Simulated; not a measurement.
# GaN (F-43m): settings compared

One crystal, GaN, is run at these levels: PBEsol+D3(BJ), PBEsol+D4; tasks: relaxation of cell and atoms.

Program: an electronic-structure code. These are calculated values, not measurements. Logs are shortened: lines on timing, memory, paths and dates and some standing lists are left out, and cuts for length are marked.

## 1. The structure

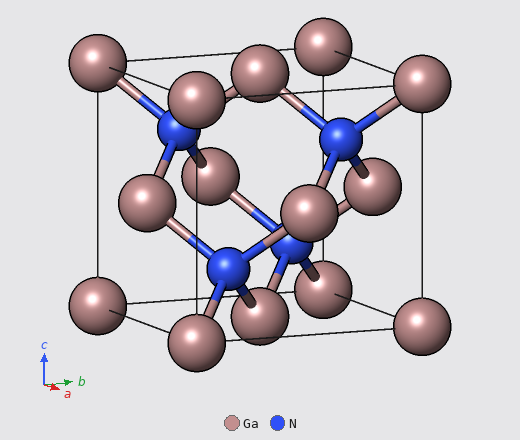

The structure, seen slightly off an axis (gallium pink, nitrogen blue).

The cell is a database's computed one.

## 2. Relaxation of cell and atoms, PBEsol+D3(BJ)

input.yaml

```yaml
crystal:
  lattice:
    - [0.0, 2.2535006075, 2.2535006075]
    - [2.2535006075, 0.0, 2.2535006075]
    - [2.2535006075, 2.2535006075, 0.0]
  atoms:
    - { symbol: Ga, position: [0.0, 0.0, 0.0] }
    - { symbol: "N", position: [0.25, 0.25, 0.25] }
hamiltonian:
  xc: pbesol
  pseudopotentials: { kind: paw }
  dispersion: d3bj
kpoints:
  mp_grid: { grid: [10, 10, 10] }
scf:
  occupations: { method: fermi_dirac, width: 0.05 }
output:
  forces: true
  stress: true
relax:
  f_tol: 0.01
  max_steps: 40
  cell: { stress_tol: 0.05 }
```

Potentials or basis: built-in PAW.

Run with:

```console
$ dft run input.yaml --threads 2 --pin off --max-ram 5632MiB --backend cpu --events-out ev --progress --plain --runs-dir out
```

The log of the run:

```text
Warning: RAYON_NUM_THREADS=2 ignored (pool sized by the plan → 2); use --threads N
Engine: dft, x86_64-unknown-linux-gnu
Pseudopotentials: kind: paw
Pseudopotential: Ga, paw, valence charge 13, recommended cutoff 420 eV (normal), Ga.paw
Pseudopotential: N, paw, valence charge 5, recommended cutoff 420 eV (normal), N.paw
Functional definition: PBEsol
  exchange = pbesol_x
  correlation = pbesol_c
Crystal: 2 atoms, lattice volume = 22.888 Å³
Basis set: ecut = 420 eV, 459 PW (Γ), exchange–correlation on 48×48×48 points (8 copies of the dense FFT grid, shifted against one another)
Bands: 13, of which v1, the nominal top of the filled ones, is band 9 counted from 1 (8 counted from 0)
Symmetry: 24 space group operations
Space group: F-43m (ITA 216), of the structure as read, at distance tolerance 2.8e-5 Å
k-points: 47 of 1000 (time reversal used)
Non-local potential: Ga, projectors of the file, l = 0: 2, l = 1: 2, l = 2: 3, l = 3: 1
Non-local potential: N, projectors of the file, l = 0: 2, l = 1: 2, l = 2: 1
PAW form: soft (Blöchl's): semilocal exchange-correlation on the pseudo side does not see the compensation charge
PAW frozen core: Ga, regenerated for the run's functional, and the local potential with it (the file was generated under x = pbe(κ = 0.804, μ = 0.2195149727645171), c = pbe(β = 0.06672455060314922))
PAW frozen core: N, regenerated for the run's functional, and the local potential with it (the file was generated under x = pbe(κ = 0.804, μ = 0.2195149727645171), c = pbe(β = 0.06672455060314922))
PAW one-centre angular grid: Ga, 590 points (default); XC on 64 Gauss nodes
PAW one-centre angular grid: N, 110 points (default); XC on 64 Gauss nodes
Initial density: superposition of atomic densities (neutral atoms: chi_scale 0, normalization atom), corrected by the library's trained network
Initial wavefunctions: pseudopotential atomic-orbital guess
Functional: x = pbesol(κ = 0.804, μ = 0.12345679012345678), c = pbesol(β = 0.046)
SCF iter   1: F=—  HF=-4123.285019 eV  |F-HF|=—  |Δ(HF+E_count)|=         —  Δρ=1.23e-2  dr2=3.37e-2  ethr=1.77e-3  ⟨swp⟩=5.0  Hψ=3170  notcnv=0
preconditioner: auto → none  [insulator: Δε(μ)=1.570 eV  Ē_g=18.624 eV  σ=0.050 eV  W_gap=1.00  n_scr=8 (ndim 8)  ℏωp=32.9 eV  f_vac=0.001  D(μ)=0.00/eV (n_scr^D=0)  ε∞_Penn≈4.1]
SCF iter   2: F=—  HF=-4123.276585 eV  |F-HF|=—  |Δ(HF+E_count)|=   8.43e-3  Δρ=4.09e-3  dr2=4.34e-3  ethr=1.87e-4  ⟨swp⟩=2.0  Hψ=1166  notcnv=0
SCF iter   3: F=—  HF=-4123.275502 eV  |F-HF|=—  |Δ(HF+E_count)|=   1.08e-3  Δρ=1.03e-3  dr2=1.01e-4  ethr=2.41e-5  ⟨swp⟩=2.5  Hψ=1033  notcnv=0
SCF iter   4: F=—  HF=-4123.275417 eV  |F-HF|=—  |Δ(HF+E_count)|=   8.56e-5  Δρ=3.23e-4  dr2=7.99e-6  ethr=5.59e-7  ⟨swp⟩=2.1  Hψ=970  notcnv=0
SCF iter   5: F=—  HF=-4123.275418 eV  |F-HF|=—  |Δ(HF+E_count)|=   1.37e-6  Δρ=2.71e-5  dr2=1.16e-7  ethr=4.44e-8  ⟨swp⟩=2.1  Hψ=970  notcnv=0
SCF iter   6: F=-4123.275418 eV  HF=-4123.275418 eV  |F-HF|=5.35e-10  |Δ(HF+E_count)|=   1.86e-8  Δρ=3.85e-6  dr2=1.32e-9  ethr=5.56e-10  ⟨swp⟩=4.0  Hψ=1804  notcnv=0
SCF 1 converged in 6 iterations: F = -4123.275418 eV  dr2 = 1.32e-9
[... 74 lines left out ...]
iter 4 did not close the SCF: its close was put off for the readings that it lacked (scf_convergence_deferred on its scf_iter line)
SCF iter   4: F=-4123.282437 eV  HF=-4123.282437 eV  |F-HF|=0.00e0  |Δ(HF+E_count)|=  1.46e-11  Δρ=1.93e-7  dr2=2.42e-12  ethr=1.00e-12  ⟨swp⟩=2.0  Hψ=844  notcnv=0
iter 5 did not close the SCF: its close was put off for the readings that it lacked (scf_convergence_deferred on its scf_iter line)
SCF iter   5: F=-4123.282437 eV  HF=-4123.282437 eV  |F-HF|=1.82e-12  |Δ(HF+E_count)|=  1.82e-12  Δρ=1.51e-8  dr2=1.75e-14  ethr=1.00e-12  ⟨swp⟩=1.0  Hψ=611  notcnv=0
iter 6 did not close the SCF: its close was put off for the readings that it lacked (scf_convergence_deferred on its scf_iter line)
SCF iter   6: F=-4123.282437 eV  HF=-4123.282437 eV  |F-HF|=9.09e-13  |Δ(HF+E_count)|=  9.09e-13  Δρ=4.47e-9  dr2=1.12e-15  ethr=1.00e-12  ⟨swp⟩=1.0  Hψ=611  notcnv=0
iter 7 did not close the SCF: its close was put off for the readings that it lacked (scf_convergence_deferred on its scf_iter line)
SCF iter   7: F=-4123.282437 eV  HF=-4123.282437 eV  |F-HF|=9.09e-13  |Δ(HF+E_count)|=  9.09e-13  Δρ=4.10e-10  dr2=2.00e-17  ethr=1.00e-12  ⟨swp⟩=1.0  Hψ=611  notcnv=0
SCF iter   8: F=-4123.282437 eV  HF=-4123.282437 eV  |F-HF|=9.09e-13  |Δ(HF+E_count)|=    0.00e0  Δρ=1.13e-10  dr2=2.02e-18  ethr=1.00e-12  ⟨swp⟩=1.7  Hψ=1508  notcnv=0
SCF 7 converged in 8 iterations: F = -4123.282437 eV  dr2 = 2.02e-18
relax step   7: F+E_penalty+E_count = -4123.28243682 eV  Δ(F+E_penalty+E_count) = +8.739e-5 eV  max|allowed force component| = 2.313e-17 eV/Å  Δτ_max = 0.0000 Å  P = -0.002 GPa  Ω = 22.373 Å³  stress off target by 1.95e-3 GPa  SCF on the basis re-selected at this cell (its energy is not comparable with the rows above)  (8 SCF iters)
basis re-selected at this cell: Δ(F+E_penalty+E_count) = +8.739e-5 eV, ΔP = -0.001 GPa vs the last step (what re-selecting the basis moved, of the pressure what is left beyond the Pulay correction that the steps carried, after the strain that the cell walked since its last selection, with what the two solves' SCF thresholds leave and, on support functions, any second-order correction that the steps lacked; it is no measure of the basis error at this ecutwfc). This SCF's stress stands 1.95e-3 GPa from its target on what of the cell is left free (relax.cell.stress_tol is 5.00e-2 GPa) and its largest allowed force component is 2.31e-17 eV/Å (relax.f_tol is 1.00e-2 eV/Å): within both
SCF converged after 8 iterations
Free energy (F): -4123.282437 eV
Harris-Foulkes:  -4123.282437 eV  (|F-HF|=9.09e-13)
Internal energy: -4123.282437 eV  (E = F + TS)
E sigma→0 (E₀):  -4123.282437 eV
Fermi energy:    10.808149 eV
--- Per-component energies (eV) ---
  E_band       = -2.661539
  E_kinetic    = 247.392115
  E_local      = -1932.063732  (includes V_loc(G=0)·N_el)
  E_nonlocal   = 475.485553
  E_hartree    = 888.781206
  E_xc         = -127.982294
  E_vxc        = -134.237747  (∫ρ·V_xc dr)
  E_paw        = -2075.827871  (= ΣΔE_a)
  E_vpaw       = -436.800175  (= ΣTr[D̂ρ^β])
  E_aug_tail   = 0.000034  (compensation charges beyond the density's cutoff)
  E_ewald      = -1599.507375
  E_disp       = -0.451150  (pairwise vdW)
  E_core_change = 0.891077  (= ΣΔE_core)
  E_smearing   = -0.000000  (= −TS)
  E_closure    = -0.000000  (closes the sum)
  Σ components = -4123.282437   (vs F -4123.282437, Δ=0.00e0)
--- Forces (eV/Å), atoms counted from 1 ---
  atom   1  Ga     0.00000000     0.00000000     0.00000000
  atom   2  N      0.00000000    -0.00000000     0.00000000
  max |Σ_I F_I| component: 6.48e-17 eV/Å
--- Stress (GPa, compression-positive) ---
       -0.001951      -0.000000      -0.000000
       -0.000000      -0.001951       0.000000
        0.000000       0.000000      -0.001951
  P = ⅓ Tr σ = -0.0020 GPa (-0.020 kbar)
--- Relaxed structure (5 steps of the walk, 5 accepted, 2 SCFs on fresh bases) ---
  F+E_penalty+E_count = -4123.28243682 eV   max|allowed force component| = 2.313e-17 eV/Å   (the final SCF, on the basis selected at the relaxed cell)
  cell:  # Å, volume = 22.3734 Å³
    - [-4.71198845318638e-34, 2.236492115806762, 2.236492115806762]
    - [2.236492115806762, 6.1231705902199265e-34, 2.236492115806762]
    - [2.236492115806762, 2.236492115806762, 7.381090550519373e-34]
  atoms:
    - { symbol: Ga, position: [-2.4036727350157153e-34, 3.9705112585815145e-34, 2.0119631041242655e-34] }
    - { symbol: N, position: [0.25, 0.25, 0.25] }
```

Run time: 21 s. Hardware: 2 threads of Intel Xeon at 2.50GHz (Skylake/Cascade Lake), shared host; peak memory 0.33 GiB.

Results:

| Property | Result |
| --- | --- |
| Free energy | -4123.2824 eV |
| Relaxed volume | 11.19 Å³/atom |
| Relaxed cell | a = 3.163 Å, b = 3.163 Å, c = 3.163 Å, α = 60.00°, β = 60.00°, γ = 60.00° |
| Space group after relaxing | F-43m (No. 216) |
| Energy gained by relaxing | 3.5 meV/atom |
| Ionic steps | 7 |
| Pressure after relaxing | 0.0 GPa |
| Band gap on the k mesh | 1.81 eV |

Step by step:
```csv
step,energy change (eV),largest force (eV/Å),volume (Å³)
1,0.0000,0.0000,22.89
2,-0.0067,0.0000,22.58
3,-0.0085,0.0000,22.38
4,-0.0085,0.0000,22.38
5,-0.0071,0.0000,22.38
6,-0.0071,0.0000,22.37
7,-0.0070,0.0000,22.37
```

Final structure:
```yaml
crystal:
  lattice:
    - [0.00000, 2.23649, 2.23649]
    - [2.23649, 0.00000, 2.23649]
    - [2.23649, 2.23649, 0.00000]
  atoms:
    - { symbol: Ga, position: [0.00000, 0.00000, 0.00000] }
    - { symbol: N, position: [0.25000, 0.25000, 0.25000] }
```

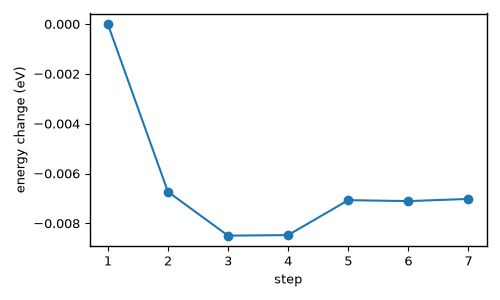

Energy along the run.

Caveat: the plane-wave basis is chosen anew once the cell has moved, so the energies of steps on either side of that aren't comparable; the pressure holds a Pulay correction of +0.5 GPa for the finite cutoff.

## 3. Relaxation of cell and atoms, PBEsol+D4

input.yaml, as its differences from that of step 2:

```diff
@@ -11,3 +11,3 @@
   pseudopotentials: { kind: paw }
-  dispersion: d3bj
+  dispersion: d4
 kpoints:
```

Potentials or basis: built-in PAW.

Run with:

```console
$ dft run input.yaml --threads 2 --pin off --max-ram 5632MiB --backend cpu --events-out ev --progress --plain --runs-dir out
```

It took 24 s on 2 threads of Intel Xeon at 2.50GHz (Skylake/Cascade Lake), shared host; peak memory 0.34 GiB.

Results (log left out):

```
Free energy                : -4123.2989 eV
Relaxed volume             : 11.18 Å³/atom
Relaxed cell               : a = 3.163 Å, b = 3.163 Å, c = 3.163 Å, α = 60.00°, β = 60.00°, γ = 60.00°
Space group after relaxing : F-43m (No. 216)
Energy gained by relaxing  : 3.6 meV/atom
Ionic steps                : 7
Pressure after relaxing    : 0.0 GPa
Band gap on the k mesh     : 1.81 eV
```

The path:
| step | energy change (eV) | largest force (eV/Å) | volume (Å³) |
| --- | --- | --- | --- |
| 1 | 0.0000 | 0.0000 | 22.89 |
| 2 | -0.0068 | 0.0000 | 22.58 |
| 3 | -0.0086 | 0.0000 | 22.37 |
| 4 | -0.0086 | 0.0000 | 22.38 |
| 5 | -0.0072 | 0.0000 | 22.38 |
| 6 | -0.0072 | 0.0000 | 22.37 |
| 7 | -0.0072 | 0.0000 | 22.37 |

Final structure:
```
Ga N
1.0
     0.00000    2.23633    2.23633
     2.23633    0.00000    2.23633
     2.23633    2.23633    0.00000
Ga N
1 1
Direct
  0.00000 0.00000 0.00000
  0.25000 0.25000 0.25000
```

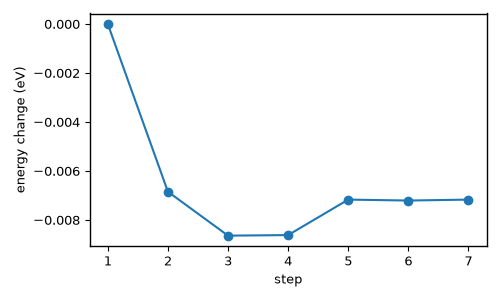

Energy along the run.

Caveat: the plane-wave basis is chosen anew once the cell has moved, so the energies of steps on either side of that aren't comparable; the pressure holds a Pulay correction of +0.5 GPa for the finite cutoff.
